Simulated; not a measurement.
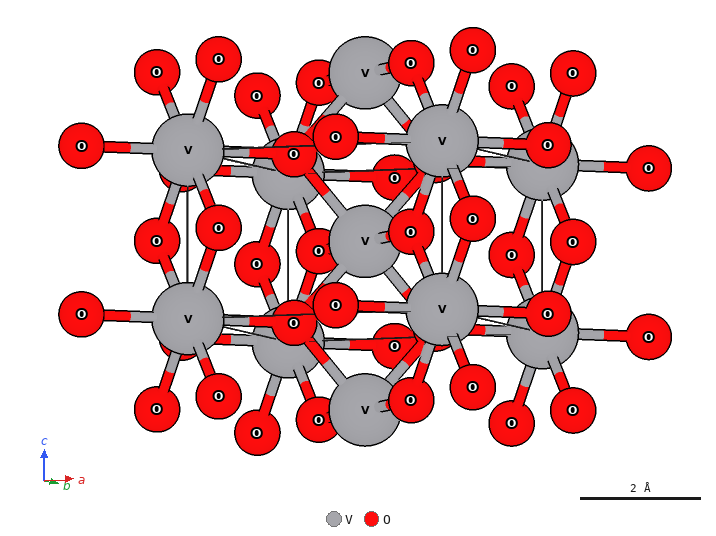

An orthographic ball-and-stick view of the structure, from a general direction. Lines trace the edges of the conventional unit cell. Atoms just outside the outline that bond to atoms inside are added.

Lattice: a = 4.58 Å, b = 4.58 Å, c = 2.84 Å, α = 90.00°, β = 90.00°, γ = 90.00°.

Pairs joined by sticks: O–V up to 2.42 Å (cut-off distances).

The composition is VO$_{2}$.

Identify the space group.

Answer. P4_2/mnm (No. 136), with V on 2a and O on 4f.

Give the prototype.

Answer. Rutile.

What is the coordination of V?

Answer. Each V has six O in an octahedral arrangement at about 1.9 Å. Not all metal-metal contacts are counted.

What does the coordination shell of O look like?

Answer. Each O has three V at about 1.9 Å.

In how many dimensions do the bonds extend?

Answer. The bonds build a three-dimensional framework.

Starting structure: an entry, possibly a prediction, of the Crystallography Open Database. Earlier steps of the study may have refined or changed the cell and positions. A calculation with the program used it as input.

At this level of theory the cell isn't at rest (stretched, at -8 GPa), so its distances can differ from those at equilibrium, the more so the softer the solid.

The PBEsol single point behind this (6 atoms in its input) took 2.5 min of wall time on 2 threads of Arm Neoverse V1, with a peak memory of 1.5 GiB. Command: `dft run input.yaml --threads 2 --pin off --max-ram 5120MiB --backend cpu --events-out ev --progress --plain --runs-dir out`. The host was shared, and the program was a development build.
